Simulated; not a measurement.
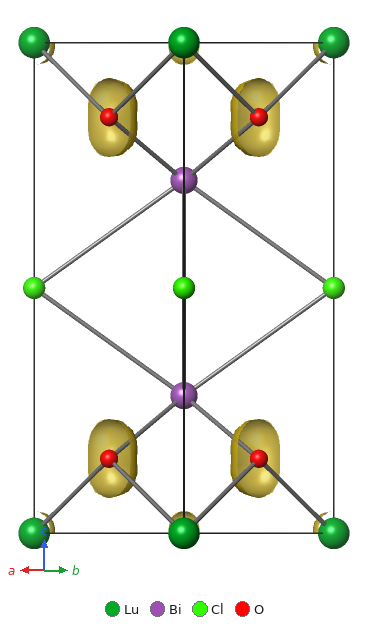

*LuBi2ClO4. Density of the Kohn–Sham states from −0.6 to 0.0 eV about the valence-band maximum (the top of the valence band), scaled to one electron a cell: yellow surface at 0.05 1/Å³, in the conventional cell seen along [110].*

Space group P4/mmm; the calculation finds a residual pressure of about 4 GPa at this fixed cell. Spin-orbit coupling, left out here, splits and shifts the levels of such heavy elements, by tenths of an eV up to several eV.

Computed with DFT PBE, scalar-relativistic, plane waves, PAW.

Core electrons are frozen (PAW), so the fields are smoothed inside the atomic spheres.

Q: What is the character of these states?

A: Projected on a minimal set of atomic orbitals (Löwdin), they are O 2p (70 %), Cl 3p (10 %) and Bi 6s (10 %).
In space (atomic cells sized by Bader volumes) the density divides as O about 65 %, Bi about 15 %, Cl about 10 % and Lu little.
It nearly vanishes midway along the shortest Bi–O contact.
Little of the density lies between the atoms' surroundings.

Run times: of two timed runs behind this (inputs of 8 atoms), the shorter needed 13 s of wall time and the longer 41 s, on 2 threads of Arm Neoverse V1. The hosts were shared, so the times are rough. The program was a development build.
